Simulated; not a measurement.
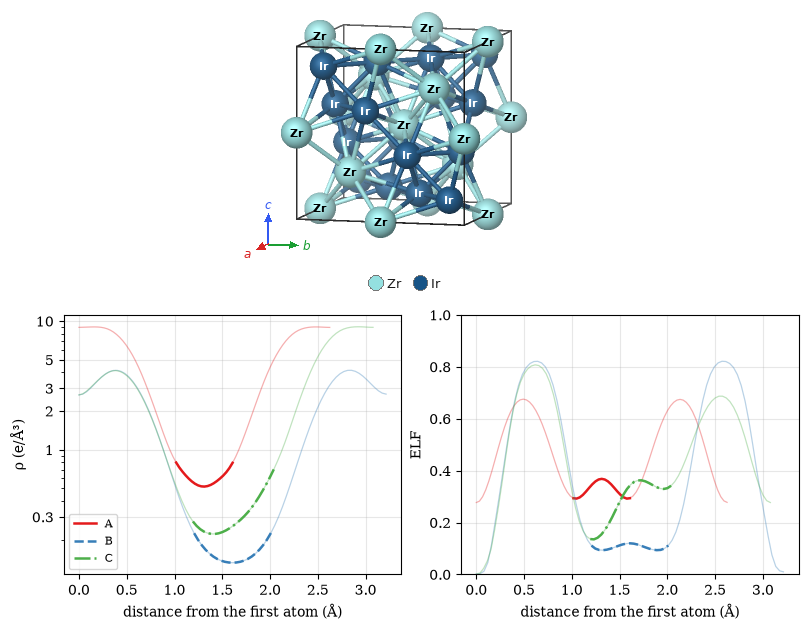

Figure 1: ZrIr2. Valence electron density and electron localisation function along straight lines between neighbouring atoms. Thin, pale parts lie inside the atomic spheres. The structure is drawn too.

Space group Fd-3m; started from the database_227 prototype, which need not be the ambient phase; computed without spin polarisation.

Level of theory: DFT PBE, scalar-relativistic, plane waves, PAW.

The density is the valence pseudo-density of a PAW calculation; it isn't the true density close to the nuclei.

Which curve belongs to which contact (Ir–Ir, Zr–Ir and Zr–Zr)? The first atom named is at distance zero.

Curve A: Ir–Ir (2.62 Å): ρ at the midpoint is about 0.52 e/Å³; the ELF is about 0.35 at the midpoint. Curve B: Zr–Zr (3.21 Å): ρ is about 0.13 e/Å³ halfway; the ELF is about 0.10 at the midpoint: no localised pair shows between them. Curve C: Zr–Ir (3.08 Å): ρ at the midpoint is about 0.24 e/Å³; the ELF is about 0.30 at the midpoint.

Time and hardware: the PBE cell relaxation behind this (6 atoms in its input) took 36 s (wall time) on one thread of Arm Neoverse V1, with a peak memory of 0.5 GiB. The host was shared, so the time is rough. The program was a development build.
